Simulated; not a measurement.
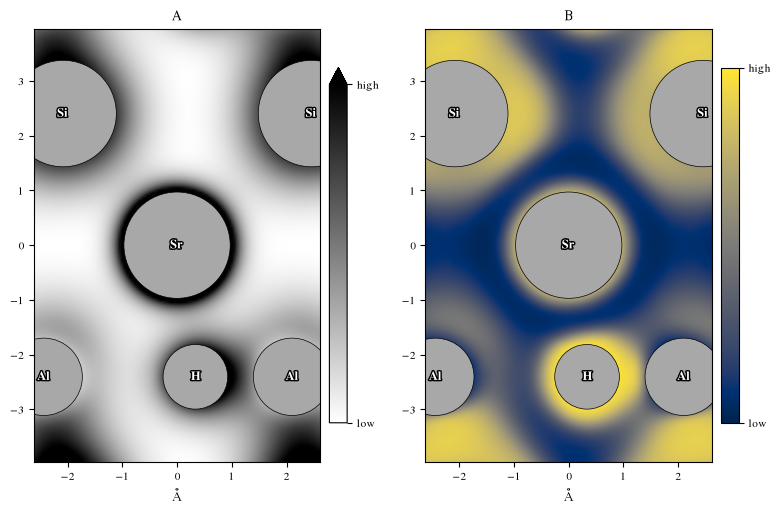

SrAlSiH: 2 fields on the (110) plane of the conventional cell, with unlabelled colour scales. Grey discs cover the atomic cores.

Space group P3m1; a cell that goes back to a database of computed crystals (as listed there, or changed since), not necessarily the ambient phase; computed pressure about 4 GPa in this cell.

All numbers below come from DFT, PBEsol, PAW with the program's default frozen-core files, scalar-relativistic; relaxation of cell and atoms.

The calculation's input:

```
crystal:
  lattice:
    - [4.20624988921, 0.0, 0.0]
    - [-2.10312494461, 3.64271925872, 0.0]
    - [0.0, 0.0, 4.79973005412]
  atoms:
    - { symbol: Sr, position: [0.0, 0.0, 0.005274236374] }
    - { symbol: Al, position: [0.666666666667, 0.333333333333, 0.465088633548] }
    - { symbol: Si, position: [0.333333333333, 0.666666666667, 0.554744702785] }
    - { symbol: H, position: [0.666666666667, 0.333333333333, 0.097892427293] }
kpoints:
  mp_grid: { grid: [6, 6, 6] }
scf:
  occupations: { method: fixed }
hamiltonian:
  xc: pbesol
  pseudopotentials: { kind: paw }
relax:
  f_tol: 0.002
  max_steps: 80
  cell: { p_target: 4 }
output:
  forces: true
  stress: true
  write_density: true
  write_potential: true
  elf: true
  volumetric_format: npy
```

Command:

```sh
dft run input.yaml --threads 1 --pin off --max-ram 3072MiB --backend cpu --events-out ev --progress --plain --runs-dir out
```

Below, planes, directions and counts refer to the conventional cell (a = 4.16 Å, b = 4.16 Å, c = 4.54 Å, α = 90.00°, β = 90.00°, γ = 120.00°).

The fields are those of the run's last geometry, not of the input's.

Which field does each panel show? The fields are: electron localisation function and valence pseudo-density.

Answer. Panel A: valence pseudo-density. Panel B: electron localisation function. From the grid: Al–H (1.77 Å): ρ at the midpoint is about 0.34 e/Å³; the ELF climbs to about 1 towards the hydrogen. Sr–H (2.43 Å): ρ is about 0.24 e/Å³ halfway; the ELF climbs to about 1 towards the hydrogen.

Time and hardware: the PBEsol relaxation behind this (4 atoms in its input) took 26 s (wall time) on one thread of Arm Neoverse V2, with a peak memory of 0.36 GiB. The host was shared, so the time is rough. The program was a development build.
